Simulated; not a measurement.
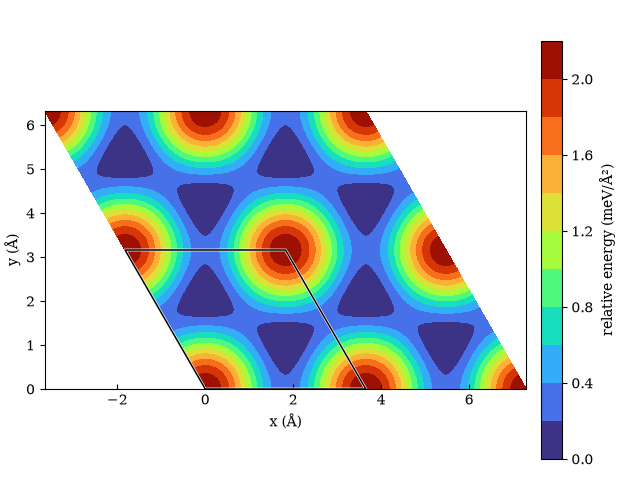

A bilayer of two ZrS₂ sheets (1T type), the upper one turned by 180 degrees about the normal (6 atoms in the cell). The upper layer of a bilayer is slid over the lower one; relaxed at each slide: nothing; the origin of the map has S4 above S3; the distance between the facing planes is held at 3.44 Å. Places are given modulo a cell vector. The map is drawn in real space over the plane of the slide. The scan uses a 6 × 6 grid; 7 points were computed and 29 follow by symmetry. Energies: meV/Å², counted from the lowest grid point. At a held distance the lowest stacking need not be the one that binds best once the distance relaxes. Theory: DFT PBE+D3(BJ), scalar-relativistic, plane waves, PAW. Settings: cutoff 420 eV, k-mesh 9×9×1, gaussian smearing 0.05 eV, no spin polarisation.

In the figure: filled contours, the outline of one cell of the 2 × 2 shown. Between grid points the surface is interpolated.

The lowest grid point is at (2/6, 4/6) of the cell vectors; the map holds 2 wells of about this depth. No other kind of well shows on this grid. The highest grid point, (0/6, 0/6) of the cell vectors, lies 2.17 meV/Å² above the lowest. On the interpolated surface the easiest way out of the lowest well to a well of about the same depth near (4/6, 2/6) of the cell vectors passes a barrier of about 0.24 meV/Å². Facing atoms of the upper layer at the lowest point: S above S of a deeper plane, the Zr behind them above S; at the highest: S above S, the Zr behind them above Zr.

The scan is repeated with relaxation at each point (the heights of all atoms); all else is set up alike. 

What does this change do to the map?

The lowest place stays at (2/6, 4/6) of the cell vectors. The span from the lowest to the highest grid point grows from 2.17 to 5.79 meV/Å². The easiest pass out of the lowest well goes from about 0.24 to about 1.2 meV/Å² on the interpolated surfaces. In the new map: facing atoms of the upper layer at the lowest point: S above S of a deeper plane, the Zr behind them above S; at the highest: S above S, the Zr behind them above Zr. The relaxed distance between the facing planes is 2.90 Å at the lowest and 3.36 Å at the highest point.

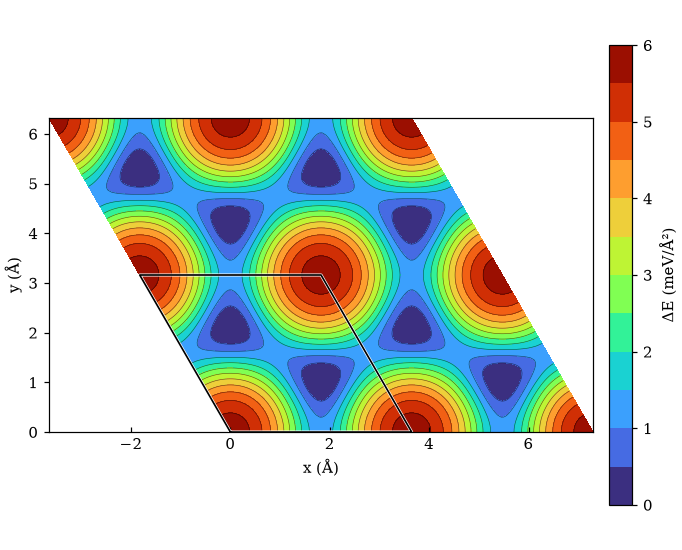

The map after the change, on a colour scale of its own. Drawn: filled contours, the outline of one cell of the 2 × 2 shown. Between grid points the surface is interpolated.

PAW datasets: the set soft_1.

Time and hardware: of two timed runs behind this (inputs of 6 atoms), the shorter took 85 s of wall time and the longer 13 min, on one thread of Arm Neoverse V1 or Intel Xeon 6975P-C (Granite Rapids). Launch command: `dft run input.yaml --threads 1 --pin off --max-ram 3072MiB --backend cpu --events-out ev --progress --plain --runs-dir out`. The hosts were shared with other jobs. The program was a development build.
